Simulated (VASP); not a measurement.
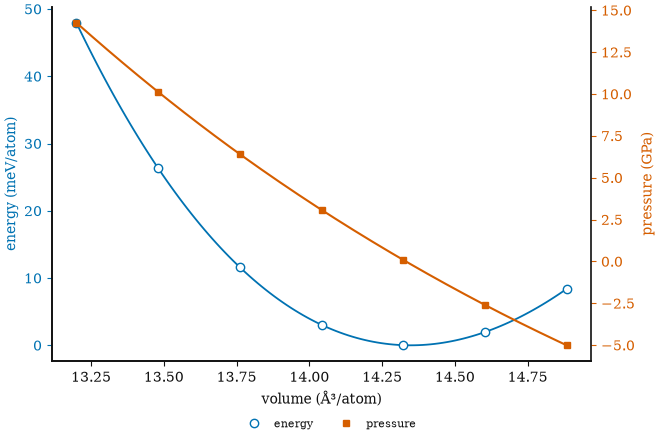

The picture above shows the energy and pressure against volume for Sr₂MoO₄, space group I4/mmm (No. 139).

Cell as given: a = 7.044 Å, b = 7.044 Å, c = 7.044 Å, α = 147.91°, β = 147.91°, γ = 46.01°; 7 atoms.

Computed with VASP 6.6.1: plane-wave DFT, no spin polarisation; energies at scaled volumes of the given cell, shape and fractions fixed, counted from the fit's minimum, third-order Birch-Murnaghan fit. Level: PBE.

k mesh 10×10×10; occupations Fermi–Dirac; smearing width 0.05 eV; potentials VASP PAW PBE potentials, recommended; wave cutoff 520 eV.

### How stiff is the solid, and where is its volume at rest?

A third-order Birch–Murnaghan fit gives V0 = 14.35 Å³/atom, B0 = 144 GPa and B′ = 4.5.

### Read off the course of the pressure.

It falls from 14.26 GPa at volume 13.20 Å³/atom to −5.01 GPa at 14.88 Å³/atom, and changes sign near 14.33 Å³/atom.

Keep in mind: the atomic fractions, and in a volume scan the shape, are frozen while scaling, which makes layered, chain and framework solids too stiff.

Wall times with 7 atoms in the input: PBE single point, 11 min; PBE equation of state (7 runs), 10 min to 1.7 h each. They ran on one MPI rank of Intel Xeon 6975P-C (Granite Rapids). Launch command: `mpirun -np 1 vasp_std > vasp.out`. Each time covers all that its run computed. The hosts were shared with other jobs.
